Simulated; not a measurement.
**Energy of MgO along a shift of atoms along one path**

System: MgO (4 atoms in the cell).
Method: DFT PBE, scalar-relativistic, plane waves, PAW, no spin polarisation.

The 5 runs differ only in the geometry, by a shift of atoms along one path in a fixed cell. The shift s is measured from run 3: Mg1 moves along the Cartesian direction (1.00, 0.00, 0.00), and Mg2, O3 and O4 with it in fixed proportion. The structure derives from an entry of the Crystallography Open Database.

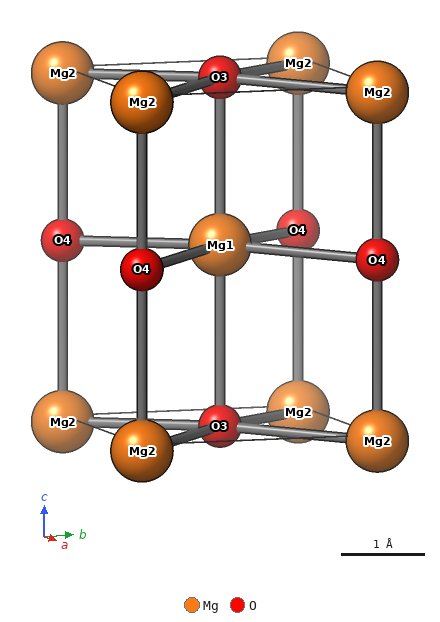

Figure 1. The structure of run 3 (ball-and-stick view of the cell of the calculation, seen slightly off an axis; atoms are numbered from 1 in the order of the input). An atom can appear more than once, as a periodic image.

## Input of run 3
```yaml
crystal:
  lattice:
    - [0.0, -2.1269229054, -2.1269229054]
    - [0.0, 2.1269229054, -2.1269229054]
    - [4.2538458108, 0.0, 0.0]
  atoms:
    - { symbol: Mg, position: [0.5, 0.5, 0.5176311045] }
    - { symbol: Mg, position: [0.0, 0.0, -0.0176311045] }
    - { symbol: O, position: [0.5, 0.5, -0.0024337419] }
    - { symbol: O, position: [0.0, 0.0, 0.5024337419] }
basis:
  ecutwfc: 420
kpoints:
  mp_grid: { grid: [8, 8, 6] }
hamiltonian:
  xc: pbe
scf:
  occupations: { method: gaussian, width: 0.05 }
output:
  forces: true
  stress: true
  eigenvalues: true
```

Command:
```bash
dft run input.yaml --threads 2 --pin off --max-ram 5120MiB --backend cpu --events-out ev --progress --plain --runs-dir out
```

Lattice vectors (Å) and fractional positions of run 3:
```
   0.000000   -2.126923   -2.126923
   0.000000    2.126923   -2.126923
   4.253846    0.000000    0.000000
Mg  0.500000  0.500000  0.517631
Mg  0.000000  0.000000 -0.017631
O   0.500000  0.500000 -0.002434
O   0.000000  0.000000  0.502434
```

Run 4 differs from it as follows:
```diff
-    - { symbol: Mg, position: [0.5, 0.5, 0.5176311045] }
-    - { symbol: Mg, position: [0.0, 0.0, -0.0176311045] }
-    - { symbol: O, position: [0.5, 0.5, -0.0024337419] }
-    - { symbol: O, position: [0.0, 0.0, 0.5024337419] }
+    - { symbol: Mg, position: [0.5, 0.5, 0.5440777612] }
+    - { symbol: Mg, position: [0.0, 0.0, -0.0440777612] }
+    - { symbol: O, position: [0.5, 0.5, -0.0060843547] }
+    - { symbol: O, position: [0.0, 0.0, 0.5060843547] }
```

## Results, with one run withheld

```tsv
run	shift s of Mg1 (Å)	free energy per atom, from the lowest run given (meV)	pressure (GPa)	gap on the mesh (eV)	force along the path (eV/Å)
1	−0.2250	80.31	3.90	4.49	4.769
2	−0.0375	0.00	0.23	4.46	−1.093
3	0.0000	15.50	0.95	4.47	−2.225
4	0.1125	?	?	?	?
5	0.1875	282.59	12.67	4.51	−9.987
```

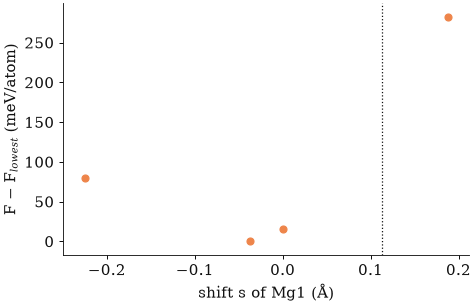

Figure 2. Free energy per atom of the runs given; the dotted line marks run 4.

Fit the runs given and predict run 4.

A quadratic polynomial in the coordinate, fitted to the 4 runs given, misses them by at most 1.43 meV per atom. With x = s + 0.0188, it reads F = 6.278 + 489.33 x + 4117.3 x² (meV per atom). At run 4 it gives 141.51 meV per atom, and the run itself gives 131.91. The slope of the fit gives a force −dF/ds of −6.282 eV/Å along the path (summed over the atoms that move), and the printed forces give −6.271 eV/Å. The fit has its minimum at s = −0.0782 Å. The gap on the mesh lies between 4.46 eV (run 2) and 4.51 eV (run 5); run 4 has 4.50 eV. These are gaps of this functional on this mesh, which can miss the band edges; they aren't the measured gap.

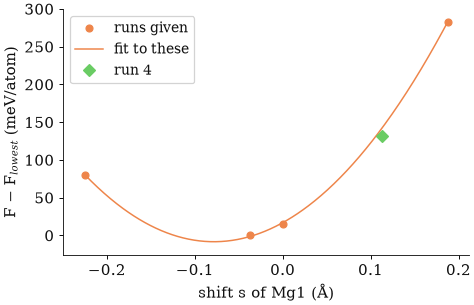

Figure 3. The fit and the withheld run.

## Output, shortened to warnings, some set-up lines, iterations and results (run 4)
```
Basis set: ecut = 420 eV, 727 PW (Γ), exchange–correlation on 48×48×60 points (8 copies of the dense FFT grid, shifted against one another)
Symmetry: 16 space group operations
k-points: 60 of 384
Initial density: superposition of atomic densities (neutral atoms: chi_scale 0, normalization atom), corrected by the library's trained network
[...]
SCF iter   1: F=—  HF=-4987.729363 eV  |F-HF|=—  |Δ(HF+E_count)|=         —  Δρ=1.03e-3  dr2=5.07e-4  ethr=1.77e-3  ⟨swp⟩=5.7  Hψ=5393  notcnv=0
SCF iter   2: F=—  HF=-4987.729587 eV  |F-HF|=—  |Δ(HF+E_count)|=   2.23e-4  Δρ=4.63e-4  dr2=2.72e-5  ethr=1.59e-6  ⟨swp⟩=3.1  Hψ=2753  notcnv=0
SCF iter   3: F=—  HF=-4987.729644 eV  |F-HF|=—  |Δ(HF+E_count)|=   5.76e-5  Δρ=2.10e-4  dr2=5.37e-6  ethr=8.50e-8  ⟨swp⟩=2.3  Hψ=1785  notcnv=0
SCF iter   4: F=-4987.729663 eV  HF=-4987.729663 eV  |F-HF|=7.23e-8  |Δ(HF+E_count)|=   1.85e-5  Δρ=2.04e-5  dr2=7.62e-8  ethr=1.68e-8  ⟨swp⟩=2.3  Hψ=1892  notcnv=0
SCF iter   5: F=-4987.729663 eV  HF=-4987.729663 eV  |F-HF|=9.80e-10  |Δ(HF+E_count)|=   9.71e-8  Δρ=3.78e-6  dr2=1.98e-9  ethr=2.38e-10  ⟨swp⟩=2.3  Hψ=1736  notcnv=0
SCF iter   6: F=-4987.729663 eV  HF=-4987.729663 eV  |F-HF|=1.82e-11  |Δ(HF+E_count)|=   1.44e-9  Δρ=6.22e-7  dr2=7.67e-11  ethr=6.18e-12  ⟨swp⟩=2.0  Hψ=3742  notcnv=0
SCF 1 converged in 6 iterations: F = -4987.729663 eV  dr2 = 7.67e-11
SCF converged after 6 iterations
Free energy (F): -4987.729663 eV
Harris-Foulkes:  -4987.729663 eV  (|F-HF|=1.82e-11)
Internal energy: -4987.729663 eV  (E = F + TS)
E sigma→0 (E₀):  -4987.729663 eV
Fermi energy:    9.942179 eV
--- Per-component energies (eV) ---
  E_band       = -598.949432
  E_kinetic    = 511.334851
  E_local      = -3311.755910  (includes V_loc(G=0)·N_el)
  E_nonlocal   = 285.738696
  E_hartree    = 1155.054179
  E_xc         = -210.446919
  E_vxc        = -269.667321  (∫ρ·V_xc dr)
  E_paw        = -899.927199  (= ΣΔE_a)
  E_vpaw       = -124.713068  (= ΣTr[D̂ρ^β])
  E_aug_tail   = 0.004965  (compensation charges beyond the density's cutoff)
  E_ewald      = -2517.732327
  E_smearing   = -0.000000  (= −TS)
  E_closure    = -0.000000  (closes the sum)
  Σ components = -4987.729663   (vs F -4987.729663, Δ=0.00e0)
--- Forces (eV/Å), atoms counted from 1 ---
  atom   1  Mg    -3.05533648    -0.00000000     0.00000000
  atom   2  Mg     3.05533648     0.00000000     0.00000000
  atom   3  O      0.57943692    -0.00000000     0.00000000
  atom   4  O     -0.57943692     0.00000000     0.00000000
  max |Σ_I F_I| component: 4.44e-16 eV/Å
--- Stress (GPa, compression-positive) ---
       14.490797       0.000000       0.000000
        0.000000       2.051169      -0.000000
        0.000000       0.000000       2.051169
  P = ⅓ Tr σ = 6.1977 GPa (61.977 kbar)
```

Time and hardware: 5 timed runs behind this (PBE single point; inputs of 4 atoms) took 0.8 to 1.1 s of wall time each (median 1 s), on 2 threads of virtual AMD Turin (Zen 5). The hosts were shared, and the program was a development build.
